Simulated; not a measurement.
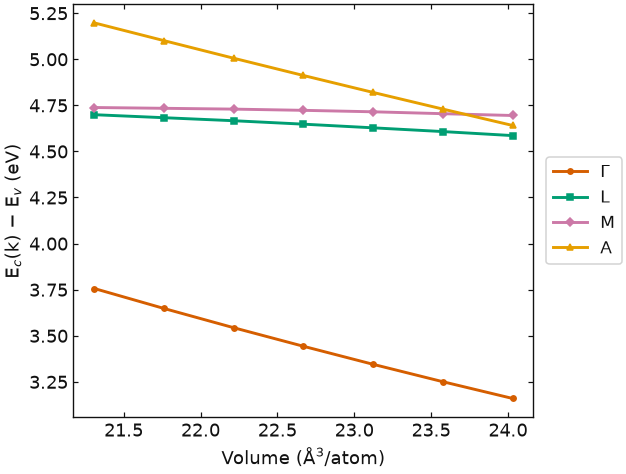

Lowest conduction level at each named k point, counted from the valence-band top at Γ.

System: wurtzite MgS, space group P6_3mc, 4 atoms in the cell. The cell is scaled at fixed shape and fractional positions. At 22.67 Å³/atom, a = 4.035 Å, c = 6.432 Å (hexagonal axes). Level of theory: PBE, built-in PAW, no spin polarisation, no spin-orbit coupling, 8×8×4 k mesh, 420 eV cutoff, Fermi-Dirac smearing of 0.05 eV.

**How does each level move from 21.31 Å³/atom to 24.03 Å³/atom?**

Γ falls by 0.60 eV, L falls by 0.11 eV, M falls by 0.05 eV and A falls by 0.56 eV.

**What are the deformation potentials dE/d ln V?**

Straight lines against ln V have slopes of −5.0 eV at Γ, −0.9 eV at L, −0.4 eV at M and −4.6 eV at A.

**Which of these conduction levels is lowest, and does that change?**

The lowest is the one at Γ, over the whole range, so among these points the gap stays direct.

The values:
| volume | Γ (eV) | L (eV) | M (eV) | A (eV) | pressure (GPa) |
| --- | --- | --- | --- | --- | --- |
| 21.31 Å³/atom | 3.76 | 4.70 | 4.74 | 5.20 | 5.2 |
| 21.76 Å³/atom | 3.65 | 4.68 | 4.73 | 5.10 | 3.7 |
| 22.22 Å³/atom | 3.54 | 4.67 | 4.73 | 5.01 | 2.3 |
| 22.67 Å³/atom | 3.44 | 4.65 | 4.72 | 4.91 | 1.1 |
| 23.12 Å³/atom | 3.34 | 4.63 | 4.71 | 4.82 | −0.1 |
| 23.58 Å³/atom | 3.25 | 4.61 | 4.70 | 4.73 | −1.1 |
| 24.03 Å³/atom | 3.16 | 4.59 | 4.69 | 4.64 | −2.0 |

LDA, GGA and most meta-GGA functionals understate gaps. The usual form of MgS is rocksalt.

Cost: 7 timed runs behind this (PBE single point; inputs of 4 atoms) took 2.2 to 3.6 s of wall time each (median 2.5 s), on 2 threads of Arm Neoverse V1. Launch command: `dft run input.yaml --threads 2 --pin off --max-ram 5120MiB --backend cpu --events-out ev --progress --plain --runs-dir out`. The hosts were shared, and the program was a development build.
